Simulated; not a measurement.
## AgBr: a failed or faulty run and its cure

System: AgBr (Fm-3m, 2 atoms in the cell).
Method of run A: DFT, PBE, plane waves, PAW.

The structure derives from an entry of the Crystallography Open Database. Text and figures count atoms from 1; the logs count them from 0 in places.

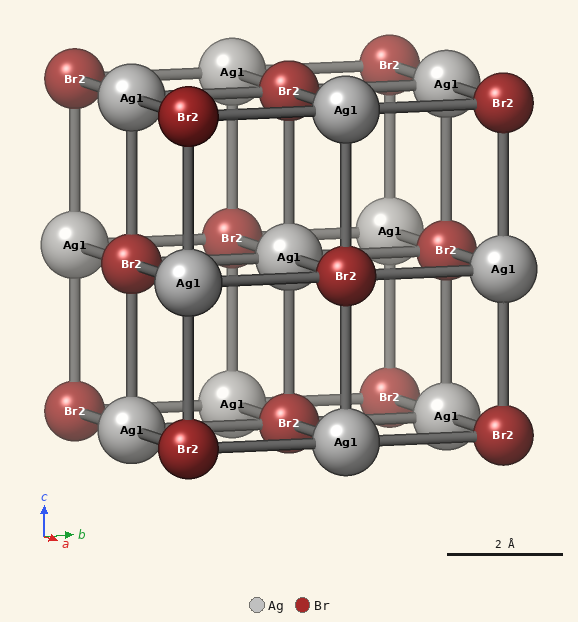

**Figure 1.** The structure (ball-and-stick view of the cell 4 times as large as that of the calculation, set on its symmetry axes, seen slightly off an axis; atoms are numbered from 1 in the order of the input). An atom can appear more than once, as a periodic image. Near neighbours in the periodic cell (some may lie outside the picture): Ag has 6 Br at 2.92 Å; Br has 6 Ag at 2.92 Å.

## The input, run A
```yaml
crystal:
  lattice:
    - [0.0, 2.9202557431, 2.9202557431]
    - [2.9202557431, 0.0, 2.9202557431]
    - [2.9202557431, 2.9202557431, 0.0]
  atoms:
    - { symbol: Ag, position: [0.5, 0.5, 0.5] }
    - { symbol: Br, position: [0.0, 0.0, 0.0] }
basis:
  ecutwfc: 420
  ecutrho_ratio: 4
kpoints:
  mp_grid: { grid: [10, 10, 10] }
hamiltonian:
  xc: pbe
scf:
  occupations: { method: gaussian, width: 0.05 }
  max_iter: 100
output:
  forces: true
  stress: true
magnetization:
  spin_polarized: [1, 2]
```

Command:
```bash
dft run input.yaml --threads 4 --pin off --max-ram 7168MiB --backend cpu --events-out ev --progress --plain --runs-dir out
```

Hardware: 4 threads of AMD EPYC (Zen 3), 32 GiB of memory available, shared host.

## Output (run A)
```
Error: YAML parse error: error: line 23 column 19: expected string scalar
  --> <input>:23:19
   |
21 |   stress: true
22 | magnetization:
23 |   spin_polarized: [1, 2]
   |                   ^ expected string scalar
```

Q: Diagnose this run and give a change of the input that cures it.

A: The input was spoiled on purpose: a value of the wrong type (`magnetization.spin_polarized`). The program refused the input: “YAML parse error: error: line 23 column 19: expected string scalar --> <input>:23:19 | 21 | stress: true 22 | magnetization: 23 | spin_polarized: [1, 2] | ^ expected string scalar”

A run of the same system that converges differs from this input as follows (lines with − go, lines with + come):
```diff
-  max_iter: 100
-magnetization:
-  spin_polarized: [1, 2]
+  eigenvalues: true
```

## Output, shortened to warnings, some set-up lines, iterations and results (run B)
```
Basis set: ecut = 420 eV, 941 PW (Γ), exchange–correlation on 60×60×60 points (8 copies of the dense FFT grid, shifted against one another)
Symmetry: 48 space group operations
k-points: 47 of 1000
Initial density: superposition of atomic densities (neutral atoms: chi_scale 0, normalization atom), corrected by the library's trained network
[...]
SCF iter   1: F=—  HF=-10374.364665 eV  |F-HF|=—  |Δ(HF+E_count)|=         —  Δρ=3.10e-4  dr2=3.87e-5  ethr=1.77e-3  ⟨swp⟩=5.2  Hψ=3867  notcnv=0
SCF iter   2: F=—  HF=-10374.366295 eV  |F-HF|=—  |Δ(HF+E_count)|=   1.63e-3  Δρ=2.51e-4  dr2=1.82e-5  ethr=1.49e-7  ⟨swp⟩=4.2  Hψ=2517  notcnv=0
SCF iter   3: F=—  HF=-10374.366310 eV  |F-HF|=—  |Δ(HF+E_count)|=   1.52e-5  Δρ=9.55e-5  dr2=2.47e-6  ethr=7.01e-8  ⟨swp⟩=2.0  Hψ=1360  notcnv=0
SCF iter   4: F=—  HF=-10374.366317 eV  |F-HF|=—  |Δ(HF+E_count)|=   7.14e-6  Δρ=4.30e-5  dr2=5.15e-7  ethr=9.50e-9  ⟨swp⟩=2.0  Hψ=1156  notcnv=0
SCF iter   5: F=-10374.366320 eV  HF=-10374.366320 eV  |F-HF|=8.25e-8  |Δ(HF+E_count)|=   2.08e-6  Δρ=1.11e-5  dr2=4.00e-8  ethr=1.98e-9  ⟨swp⟩=2.0  Hψ=1222  notcnv=0
SCF iter   6: F=-10374.366320 eV  HF=-10374.366320 eV  |F-HF|=8.39e-10  |Δ(HF+E_count)|=   1.07e-7  Δρ=2.12e-6  dr2=2.11e-9  ethr=1.54e-10  ⟨swp⟩=2.2  Hψ=2867  notcnv=0
SCF 1 converged in 6 iterations: F = -10374.366320 eV  dr2 = 2.11e-9
SCF converged after 6 iterations
Free energy (F): -10374.366320 eV
Harris-Foulkes:  -10374.366320 eV  (|F-HF|=8.39e-10)
Internal energy: -10374.366320 eV  (E = F + TS)
E sigma→0 (E₀):  -10374.366320 eV
Fermi energy:    7.703278 eV
--- Per-component energies (eV) ---
  E_band       = -378.472084
  E_kinetic    = 660.788925
  E_local      = -3401.080590  (includes V_loc(G=0)·N_el)
  E_nonlocal   = 153.922944
  E_hartree    = 1485.805334
  E_xc         = -447.011153
  E_vxc        = -335.320475  (∫ρ·V_xc dr)
  E_paw        = -6152.165954  (= ΣΔE_a)
  E_vpaw       = -428.391370  (= ΣTr[D̂ρ^β])
  E_aug_tail   = 0.000310  (compensation charges beyond the density's cutoff)
  E_ewald      = -2674.626136
  E_smearing   = -0.000000  (= −TS)
  E_closure    = -0.000000  (closes the sum)
  Σ components = -10374.366320   (vs F -10374.366320, Δ=0.00e0)
--- Forces (eV/Å), atoms counted from 1 ---
  atom   1  Ag     0.00000000     0.00000000     0.00000000
  atom   2  Br    -0.00000000     0.00000000    -0.00000000
  max |Σ_I F_I| component: 7.27e-29 eV/Å
--- Stress (GPa, compression-positive) ---
        0.007373      -0.000000       0.000000
       -0.000000       0.007373       0.000000
        0.000000       0.000000       0.007373
  P = ⅓ Tr σ = 0.0074 GPa (0.074 kbar)
```

## The two runs side by side

```csv
quantity,run A,run B
outcome,refused,converged
free energy per atom (eV),–,−5187.1832
gap on the mesh (eV),–,0.69
pressure (GPa),–,0.01
volume per atom (Å³),–,24.90
largest force (eV/Å),–,0.000
SCF iterations,–,6
irreducible k-points,–,47
plane waves at Γ,–,941
```
